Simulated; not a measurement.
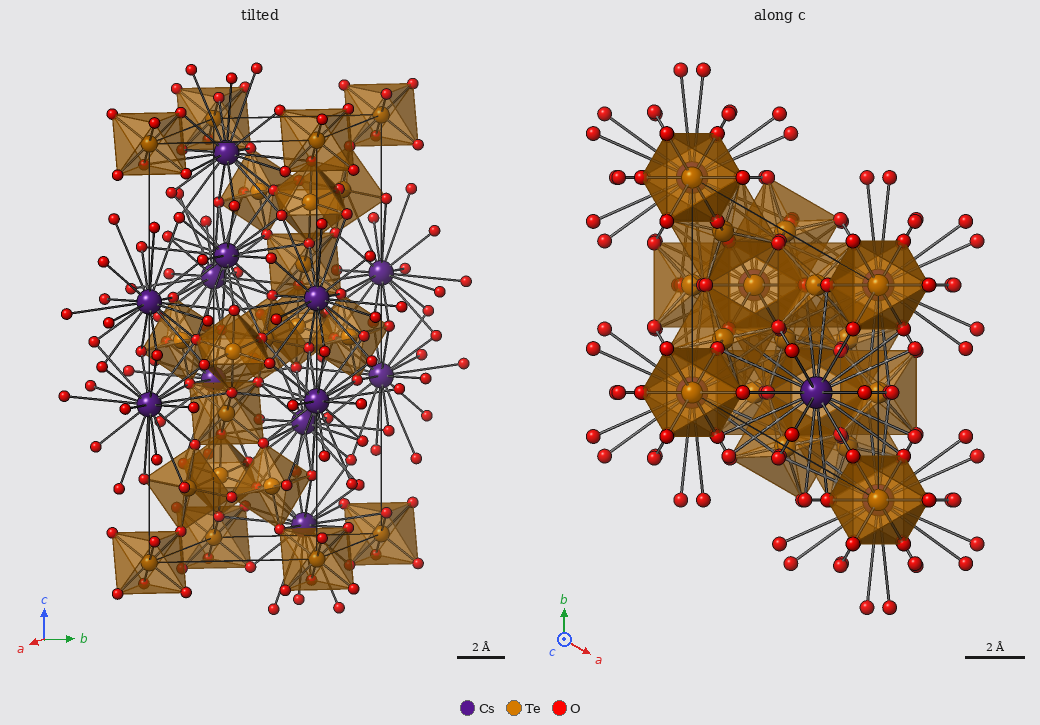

A polyhedral picture of a crystal structure, seen slightly off an axis and along the c axis. The conventional unit cell is drawn as a box. Some atoms of the next cells are drawn as well.

CsTe2O6, space group R-3m (No. 166), a = 7.317 Å, b = 7.317 Å, c = 18.371 Å, α = 90.00°, β = 90.00°, γ = 120.00°. The starting point was a structure listed in the Materials Project. Earlier steps of the study, as a rule a relaxation of our own, may have changed the cell and positions, so they can lie some per cent off the listed ones. It was run through an electronic-structure code as a DFT input.

This one geometry was computed with an electronic-structure code (DFT, plane waves, PAW) at five levels of theory: HSE06, PBE, r2SCAN, PBE with spin-orbit coupling and PBE0. It was relaxed beforehand with r2SCAN.

**Which level gives the highest pressure at this volume, and what does that say about its equilibrium volume?**

Highest: PBE (5.5 GPa) and PBE with spin-orbit coupling (5.5 GPa), which points to the largest equilibrium volume. Lowest, with the smallest volume: HSE06 (-1.3 GPa) and PBE0 (-1.4 GPa). Levels within 0.5 GPa of each other can't be told apart.

**How does the band gap change with the level of theory?**

PBE: a gap of 0.79 eV, indirect, though the smallest direct gap is only 4 meV larger; PBE with spin-orbit coupling: a gap of 0.80 eV, indirect, though the smallest direct gap is only 3 meV larger; r2SCAN: a gap of 0.97 eV, indirect, though the smallest direct gap is only 8 meV larger; HSE06: a gap of 1.53 eV, indirect; PBE0: a gap of 2.16 eV, indirect.

**Collect the results in a table.**

| level | cutoff (eV) | k-mesh of the run's cell | gap (eV) | pressure (GPa) |
| --- | --- | --- | --- | --- |
| HSE06 | 420 | 4×4×4 | 1.53 | -1.3 |
| PBE | 420 | 4×4×4 | 0.79 | 5.5 |
| r2SCAN | 500 | 4×4×4 | 0.97 | 0.0 |
| PBE with spin-orbit coupling | 420 | 4×4×4 | 0.80 | 5.5 |
| PBE0 | 420 | 4×4×4 | 2.16 | -1.4 |

Gaps are taken on the k-mesh, the band path or extra points of each run.

Time and hardware: 5 timed runs behind this (inputs of 18 atoms) took 4.9 s to 2.3 min of wall time each (median 12 s), on one NVIDIA H100 GPU, with 4 threads of AMD EPYC 7R13 (Zen 3). Of these: r2SCAN single point, 8.5 s; PBE band structure, 12 s; HSE06 single point, 2.3 min; PBE0 single point, 2.3 min. The times give a sense of scale, and aren't a controlled comparison. The hosts were shared, and the program was a development build.
